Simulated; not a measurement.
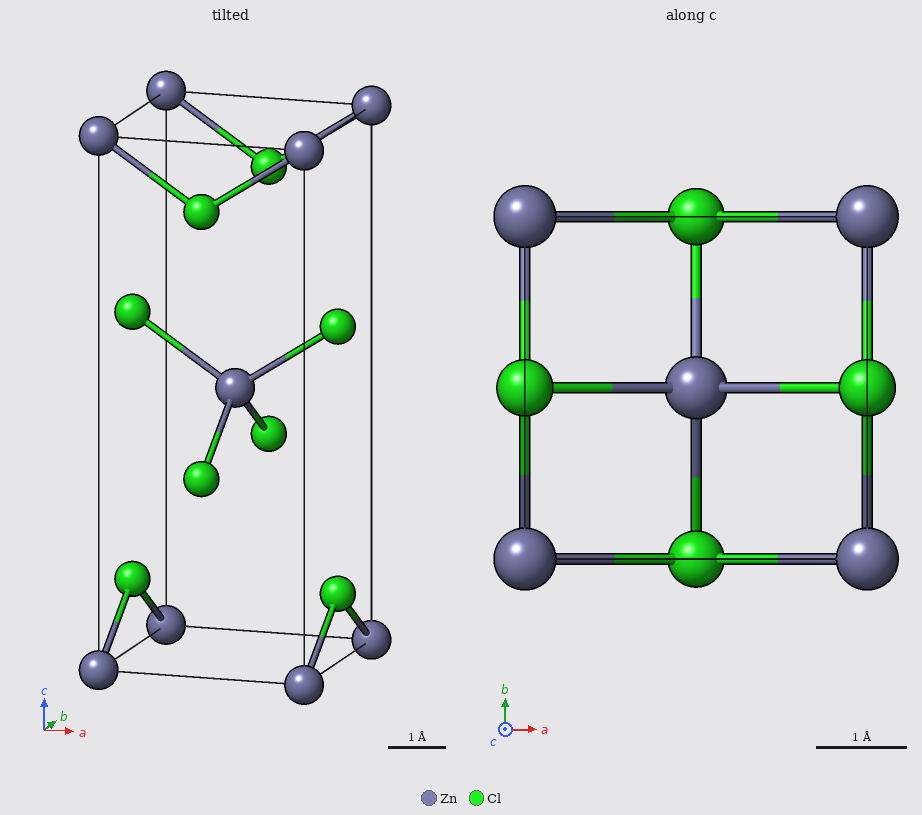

Ball-and-stick drawing of the structure, looking slightly off an axis and along the c axis. The wireframe shows the conventional unit cell.

ZnCl2, space group P4_2/nmc (No. 137), a = 3.84 Å, b = 3.84 Å, c = 9.74 Å, α = 90.00°, β = 90.00°, γ = 90.00°.

All computed values are from DFT, r2SCAN, plane waves, PAW. Settings: E_cut = 500 eV, Brillouin-zone sampling on an 8×8×4 mesh, no spin polarisation.

> Does it come out as a metal, or with a gap?

An insulator at this level, with a gap of 4.21 eV, direct.

> Under what pressure is the structure?

The computed pressure is -0.5 GPa (stretched: it would shrink). The stress isn't hydrostatic: its largest component is 1.1 GPa in size.

Starting structure: a structure as deposited in the Crystallography Open Database. The cell was then strained or its atoms displaced on purpose. It was the input of a calculation with the program.

The r2SCAN single point behind this (6 atoms in its input) took 8.3 s of wall time on 4 threads of Arm Neoverse V2, with a peak memory of 0.79 GiB. The host was shared, and the program was a development build.
